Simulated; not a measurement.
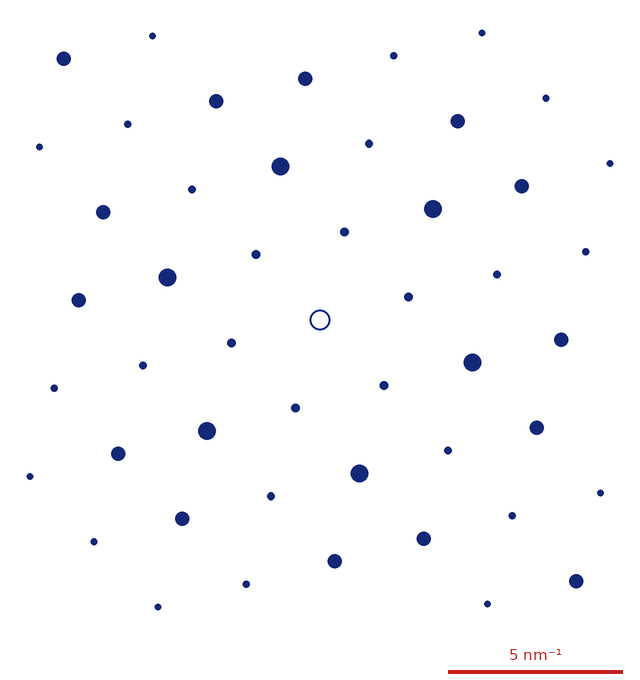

Kinematic zone-axis pattern, calculated for 80 keV electrons with B = 0.5 Å².

It belongs to Nb3Pb, space group Pm-3n (No. 223), a = 5.372 Å. Structure: the end point of a relaxation with DFT, PAW plane waves, pbe.

Question: Determine the zone axis from the geometry of the pattern.

Answer: The spots form a hexagonal net with both shortest vectors at d = 3.80 Å, 60.0° apart. They index as -1 1 0 and -1 0 1, so the zone axis is [111] (or an equivalent direction of <111>).

The run behind this (8 atoms in its input) needed 44 s of wall time on 2 threads (processor not recorded). The program was a development build.
